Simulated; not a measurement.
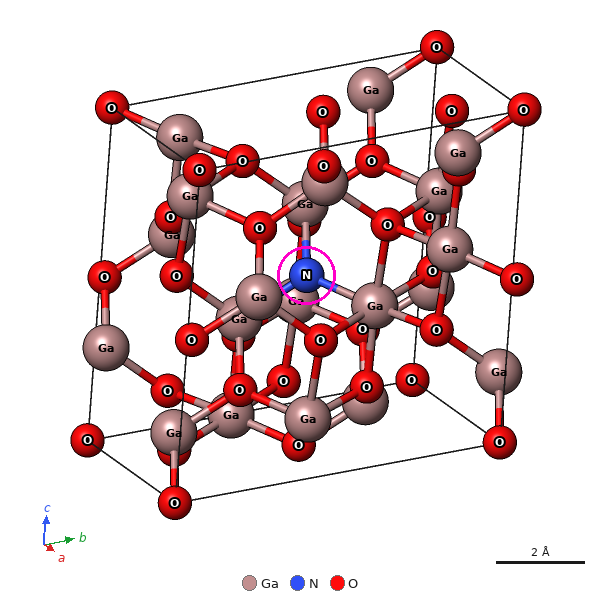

An orthographic ball-and-stick view of the structure, slightly off an axis. One supercell is framed, with atoms on its boundary repeated. The host is Ga$_{2}$O$_{3}$, in a cell of 40 sites, and the cell is neutral. A ring marks the defect's site.

> Which defect is modelled here, and what are its neighbours?

Nitrogen on an oxygen site (a substitutional impurity). It is bonded to three Ga in a distorted trigonal planar arrangement at about 1.9 Å.

Method used: DFT PBEsol, scalar-relativistic, plane waves, PAW. It ran with plane waves to 420 eV, k-points on a 2×2×2 grid, Gaussian smearing of 0.01 eV, collinear spins.

> Is the defect magnetic?

Yes, a net moment of 1.0 μB per cell in this solution.

The atoms were relaxed in the host's cell with DFT PBEsol, scalar-relativistic, plane waves, PAW.

Timing: the PBEsol relaxation behind this (40 atoms in its input) took 4.1 min of wall time on 4 threads of Arm Neoverse V1, with a peak memory of 2.2 GiB. The machine was shared with other jobs. The program was a development build.
